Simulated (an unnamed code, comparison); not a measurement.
System: MoTe₂ (monoclinic 1T'), space group P2_1/m (No. 11).

Computed with the unnamed code: density functional and related methods for the ideal system with static nuclei, beside a published experiment.

The measurement: X-ray pair distribution function refinement; finely ground flux-grown powder.

Settings: LDA: 420 eV, k mesh 6×10×4, own relaxed cell; PBEsol: 420 eV, k mesh 6×10×4, own relaxed cell; r2SCAN: 500 eV, k mesh 6×10×4, own relaxed cell.

Describe the result: the lattice constant c (P2_1/m, standard setting) by several levels of theory beside the measured value. The cases: LDA; PBEsol; r2SCAN.

The measured value is 13.853 Å. Nearest: PBEsol. From nearest to farthest: PBEsol 13.67 (−1.3 %); LDA 13.37 (−3.5 %); r2SCAN 14.92 (+7.7 %) (values in Å). The measurement lies within the span of the levels.

```json
{"source": "LDA", "lattice constant (Å)": "13.37"}
{"source": "PBEsol", "lattice constant (Å)": "13.67"}
{"source": "r2SCAN", "lattice constant (Å)": "14.92"}
{"source": "measured", "lattice constant (Å)": "13.85"}
```

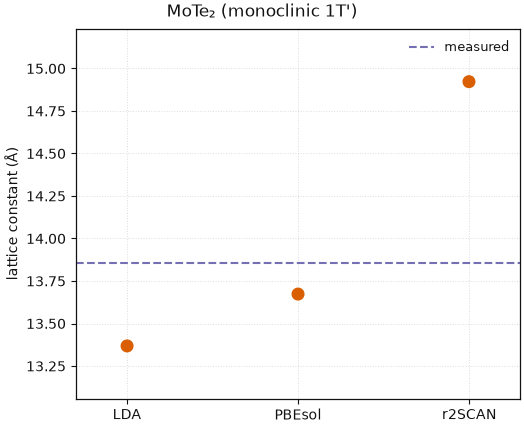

Caveats: about the measurement: from a PDF fit at 300 K, no uncertainty given; about the measurement and the calculation: same cell edge along the stacking direction; measured at 300 K, computed static, and sensitive to how dispersion is treated.

Notes kept with the whole set of runs made for this paper; some concern runs or levels that aren't shown here:
- Cells, moduli and phonons were computed without spin-orbit coupling.
- Plain PBE (with or without D3, U or spin-orbit coupling) is not among the levels shown.

Wall-clock times with 12 atoms in the input, where recorded: LDA single point, 11 s; r2SCAN single point, 12 s; PBEsol single point, 15 s; PBEsol cell relaxation, 5.2 min; LDA cell relaxation, 5.4 min; r2SCAN cell relaxation (2 runs), 1.8 to 9.5 min each. They ran on 8 threads of AMD EPYC 7R43 (Zen 3) or Intel Xeon at 2.5 GHz (Skylake/Cascade Lake). Each time covers all that its run computed. The hosts were shared with other jobs. The unnamed code was a development build.
